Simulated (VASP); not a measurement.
**RbFeF₃: density, localisation and related maps**

```
Rb Fe F
1.0
     4.22070    0.00000    0.00000
     0.00000    4.22070    0.00000
     0.00000    0.00000    4.22070
Rb Fe F
1 1 3
Direct
  0.01045 0.00748 0.99050
  0.50715 0.49594 0.49859
  0.49278 0.51270 0.00585
  0.49899 0.01501 0.49961
  0.99310 0.50537 0.49064
```

Space group P1; a structure from a database of computed crystals, not necessarily the ambient phase; changed on purpose from its base cell (atoms moved at random by about 0.05 A); not relaxed (largest force 0.5 eV/Å); spin-polarised.

Computed with Kohn-Sham DFT of a periodic cell, PBE, VASP PAW PBE potentials, recommended (VASP 6.6.1).

In a PAW calculation such maps are meaningful between the atoms, not at the nuclei.

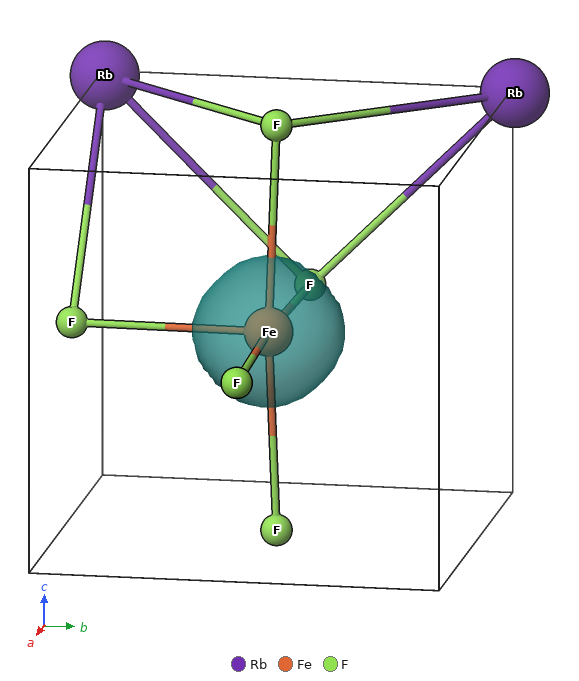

Figure 1. Isosurface of the magnetisation density (up minus down) at +0.5 e/Å³ (teal), seen slightly off an axis. Sticks mark near contacts.

Question: Where is the spin, and how is it ordered?

Answer: The largest spin moments sit on Fe: +3.7 μB in one cell of 5 atoms, with smaller moments on F (up to +0.08 μB): parallel main moments, as the calculation's own cell holds one site of this kind. The cell of the calculation (5 atoms) carries 4.0 μB of net spin moment.

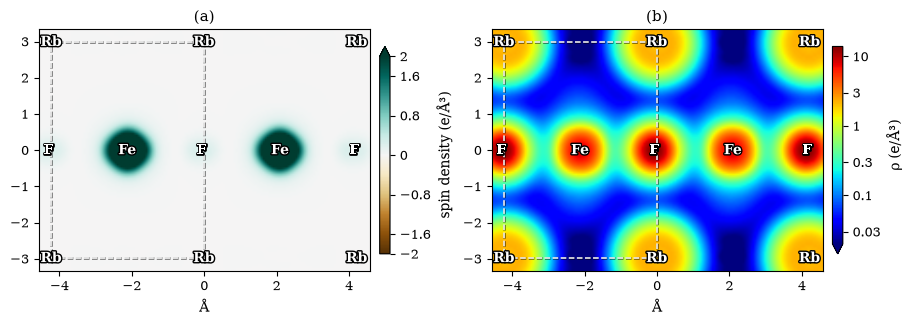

Figure 2. (a) spin density; (b) valence pseudo-density on the (011̄) plane of the conventional cell.

Question: Interpret the plot.

Answer: The plane passes through Rb, Fe and F nuclei. Fe–F (2.05 Å): ρ is about 0.39 e/Å³ halfway. Fe–F (2.17 Å): the density is about 0.3 e/Å³ at the midpoint. Rb–F (2.98 Å): ρ is about 0.09 e/Å³ halfway. Between the atoms the lowest density in this plane is 0.01 e/Å³.

Cost: the PBE single point behind this (5 atoms in its input) took 9.5 min (wall time) on one MPI rank of Intel Xeon 6975P-C (Granite Rapids). Command: `mpirun -np 1 vasp_std > vasp.out`. The host was shared with other jobs, which can slow a run.
